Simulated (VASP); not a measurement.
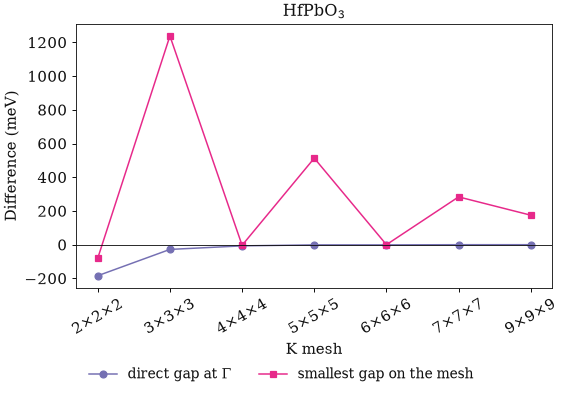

Gaps of cubic perovskite-type HfPbO₃, space group Pm-3m (No. 221), 5 atoms in the cell (cubic a = 4.155 Å) as the k mesh is raised, all else fixed. The plot shows differences from the last run, and for the smallest gap from the finest mesh that holds both band edges. The cell is at −5 GPa in r2SCAN. Method: r2SCAN, VASP PAW PBE potentials, release 64 (Pb_d, Hf_pv, O_h), no spin polarisation, no spin-orbit coupling, 900 eV cutoff, Gaussian smearing of 0.02 eV (VASP).

### How well are these gaps converged with the k mesh?

The direct gap at Γ starts −184 meV from the last run and stays within 10 meV of it from 4×4×4 on. The smallest gap needs the band edges (M and X) on the mesh. The meshes that have them give 2.800 eV (2×2×2), 2.877 eV (4×4×4) and 2.880 eV (6×6×6), the last being the best value; the others give 4.118 eV (3×3×3), 3.393 eV (5×5×5), 3.164 eV (7×7×7) and 3.055 eV (9×9×9).

| k mesh | direct gap at Γ (eV) | smallest gap on the mesh (eV) |
| --- | --- | --- |
| 2×2×2 | 5.086 | 2.800 |
| 3×3×3 | 5.242 | 4.118 |
| 4×4×4 | 5.263 | 2.877 |
| 5×5×5 | 5.269 | 3.393 |
| 6×6×6 | 5.269 | 2.880 |
| 7×7×7 | 5.270 | 3.164 |
| 9×9×9 | 5.270 | 3.055 |

The PAW data sets were made with another functional. Spin-orbit coupling is left out, which matters for Pb and Hf. HfPbO3 is cubic only at high temperature; at room temperature it is distorted.

Timing: 7 timed runs behind this (r2SCAN single point; inputs of 5 atoms) needed 1.7 to 9.8 min of wall time each (median 3.3 min), on one MPI rank of Intel Xeon Platinum 8259CL (Skylake/Cascade Lake). Launch command: `mpirun -np 1 vasp_std > vasp.out`. The hosts were shared with other jobs.
